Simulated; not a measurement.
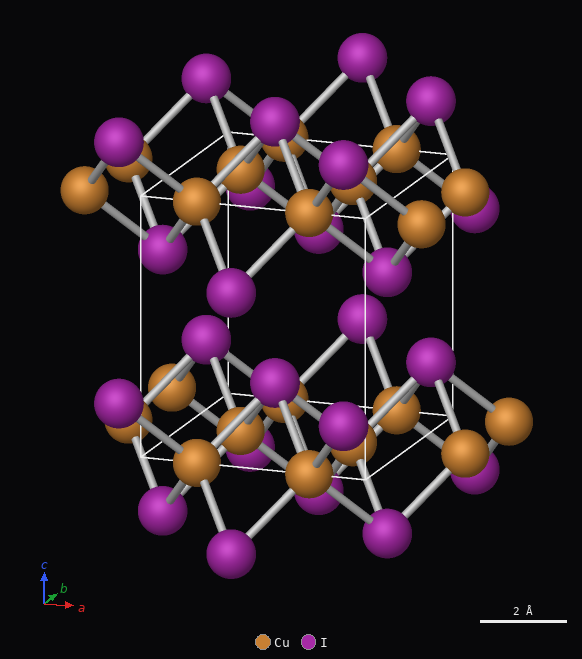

Figure: ball-and-stick view slightly off an axis. Lines trace the edges of the conventional unit cell. Bonds that leave the box are completed with the atoms at their other ends.

CuI, space group Cmme (No. 67), a = 5.603 Å, b = 5.867 Å, c = 6.346 Å, α = 90.00°, β = 90.00°, γ = 90.00°. The structure comes from a structure listed in the Materials Project. The cell was then strained or its atoms displaced on purpose. The program was used for an electronic-structure calculation on it.

This one geometry was computed with an electronic-structure code (DFT, plane waves, PAW) at three levels of theory: HSE06, r2SCAN and PBE.

How does the band gap change with the level of theory?

Answer. PBE: a gap of 1.56 eV, direct; r2SCAN: a gap of 2.05 eV, direct; HSE06: a gap of 2.89 eV, direct.

Collect the results in a table.

Answer.
| level | cutoff (eV) | k-mesh of the run's cell | gap (eV) | pressure (GPa) |
| --- | --- | --- | --- | --- |
| HSE06 | 420 | 4×4×4 | 2.89 | 2.4 |
| r2SCAN | 500 | 6×6×4 | 2.05 | 1.1 |
| PBE | 420 | 6×6×4 | 1.56 | 2.2 |

Gaps are taken on the k-mesh, the band path or extra points of each run.

Wall times with 4 atoms in the input: PBE single point, 6.3 s; r2SCAN single point, 13 s; HSE06 single point, 2.2 min. They ran on 4 threads of Arm Neoverse N1. Each time covers all that its run computed. The hosts were shared, and the program was a development build.
